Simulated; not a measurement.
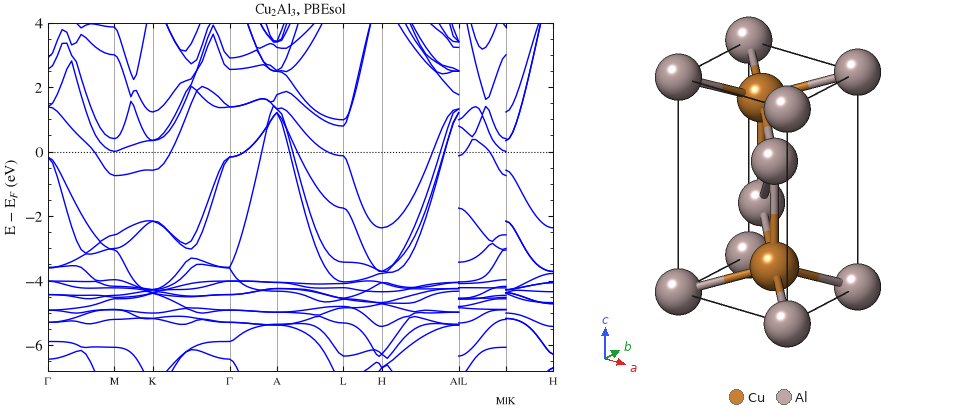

Band structure, beside the structure. Energies are counted from the Fermi level.

Structure: Cu₂Al₃, space group P-3m1, 5 atoms in the cell; a = 4.092 Å, c = 4.993 Å (hexagonal axes).

Level of theory: PBEsol, PseudoDojo standard (PBEsol files), no spin polarisation, no spin-orbit coupling, 8×8×6 k mesh, 1252 eV cutoff, Fermi-Dirac smearing of 0.05 eV.

### Is there a gap at the Fermi level?

A metal: bands cross the Fermi level along this path.

The cell comes from a database of computed structures, and whether it is the stable form of this composition wasn't checked.

The PBEsol band structure behind this (5 atoms in its input) needed 31 s of wall time on 2 threads of Arm Neoverse V2, with a peak memory of 1 GiB. The host was shared with other jobs. The program was a development build.
